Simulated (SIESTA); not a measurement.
System: MgBr₂ (space group P-3m1).

Calculation (SIESTA 5.4.2): DFT in numerical atomic orbitals with pseudopotentials, no spin polarisation; energies at scaled volumes of the given cell, shape and fractions fixed, counted from the fit's minimum, third-order Birch-Murnaghan fit. All runs: no spin polarisation.

k mesh 8×8×5; occupations Fermi–Dirac; smearing width 0.05 eV; potentials PseudoDojo 0.4 standard, converted to PSML, two zetas on semicore shells.

What does the calculation give for the pressure against volume, with one curve for each functional? The cases: PBEsol; LDA.

The fitted equilibrium volumes, smallest first, are LDA 25.360, PBEsol 26.401 Å³/atom. The fitted bulk moduli, smallest first, are PBEsol 39.8, LDA 43.8 GPa. For PBEsol, the pressure falls from 3.12 GPa at volume 24.66 Å³/atom to −1.85 GPa at 27.81 Å³/atom, and changes sign near 26.41 Å³/atom. For LDA, the pressure falls from 1.31 GPa at volume 24.66 Å³/atom to −3.34 GPa at 27.81 Å³/atom, and changes sign near 25.37 Å³/atom.

PBEsol:
```tsv
volume (Å³/atom)	pressure (GPa)
24.66	3.12
25.18	2.06
25.71	1.12
26.23	0.26
26.76	-0.52
27.28	-1.21
27.81	-1.85
```

LDA:
```tsv
volume (Å³/atom)	pressure (GPa)
24.66	1.31
25.18	0.31
25.71	-0.57
26.23	-1.37
26.76	-2.10
27.28	-2.75
27.81	-3.34
```

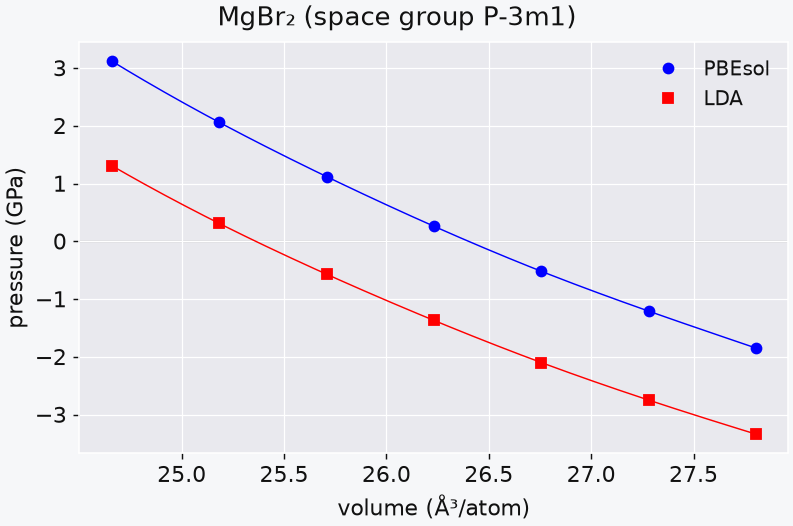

Limits of the calculation: mulliken charges of long orbitals; the atomic fractions, and in a volume scan the shape, are frozen while scaling, which makes layered, chain and framework solids too stiff.

Wall time of the runs with 3 atoms in the input: PBEsol single point (7 runs), 63 to 72 s each; LDA single point (7 runs), 63 to 70 s each; LDA equation of state, 7.8 min; PBEsol equation of state, 7.8 min. They ran on one thread of AMD EPYC 7571 or Intel Xeon at 2.5 GHz (Skylake/Cascade Lake). Each time covers all that its run computed. The hosts were shared, so the times are rough.
